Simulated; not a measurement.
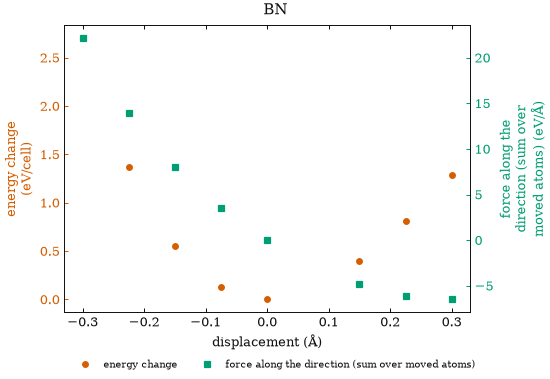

The figure shows the energy change and force along the direction (sum over moved atoms) against displacement for BN, space group Fmm2 (No. 42).

Structure:
```
CELL_PARAMETERS angstrom
0.00000 3.49532 2.16609
1.25163 0.00000 2.16609
1.25163 3.49532 0.00000
ATOMIC_POSITIONS crystal
B 0.00005 0.00005 0.99995
N 0.66665 0.66665 0.33335
```

Computed with an electronic-structure code: all atoms of one element of a crystal moved along a line, all else fixed, by plane-wave density functional theory with PAW datasets, free energies less that of the undisturbed cell; scalar-relativistic. Level: PBEsol, no spin polarisation.

wave cutoff 420 eV; k mesh 12×12×12; occupations Gaussian; smearing width 0.05 eV; k shift (0, 0, 0) (mesh steps); start as given; moved element B; direction (0, 0, 1) (Cartesian unit vector).

The points at displacement 0.0750 Å and 0.2625 Å are left out of the plot. What values does the calculation give there?

```
displacement (Å)  energy change (eV/cell)  force along the direction (sum over moved atoms) (eV/Å)
          0.0750                     0.11                                                     -2.8
          0.2625                     1.05                                                     -6.4
```

Caveats: reference crystal is not relaxed.

Timing: 10 of the runs behind this (PBEsol single point; inputs of 2 atoms) took 3.9 to 5.6 s of wall time each (median 4 s), on one thread of Arm Neoverse V2. Launch command: `dft run input.yaml --threads 1 --pin off --max-ram 2560MiB --backend cpu --events-out ev --progress --plain --runs-dir out`. The hosts were shared, so the times are rough. The program was a development build.
